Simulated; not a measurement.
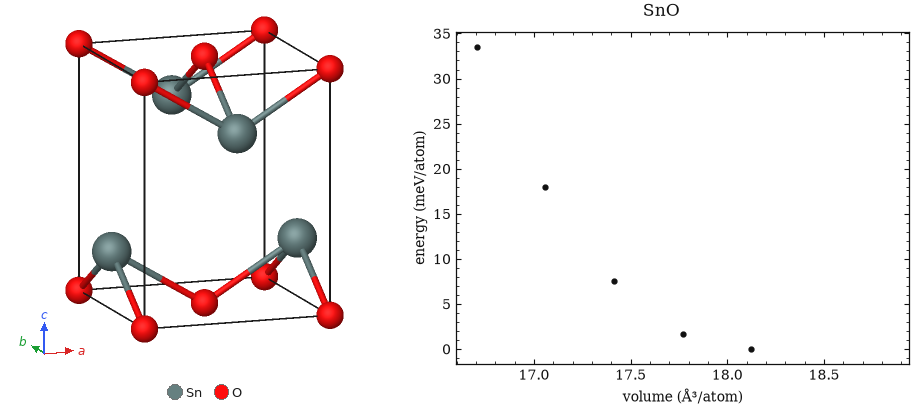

The figure shows the energy against volume for SnO, space group P4/nmm (No. 129). The conventional cell is drawn beside the plot.

Cell as given: a = 3.814 Å, b = 3.814 Å, c = 4.887 Å, α = 90.00°, β = 90.00°, γ = 90.00°; 4 atoms.

How it was computed, with an electronic-structure code: plane-wave DFT, no spin polarisation; energies at scaled volumes of the given cell, shape and fractions fixed, counted from the fit's minimum, third-order Birch-Murnaghan fit. Level: revPBE with D4.

```json
{"setting": "k mesh", "value": "7×7×6"}
{"setting": "occupations", "value": "Fermi–Dirac"}
{"setting": "smearing width", "value": "0.05 eV"}
{"setting": "potentials", "value": "built-in PAW"}
{"setting": "wave cutoff", "value": "420 eV"}
{"setting": "density cutoff", "value": "1680 eV"}
```

The points at volume 18.48 Å³/atom and 18.84 Å³/atom are left out of the plot. What values does the calculation give there?

```
volume (Å³/atom)  energy (meV/atom)
           18.48               2.08
           18.84               7.46
```

Note: the functional was run on potentials made for another functional; the atomic fractions, and in a volume scan the shape, are frozen while scaling, which makes layered, chain and framework solids too stiff.

The revPBE+D4 equation of state behind this (4 atoms in its input) took 65 s of wall time on 2 threads of Intel Xeon at 2.5 GHz (Skylake/Cascade Lake). The host was shared, so the time is rough. The program was a development build.
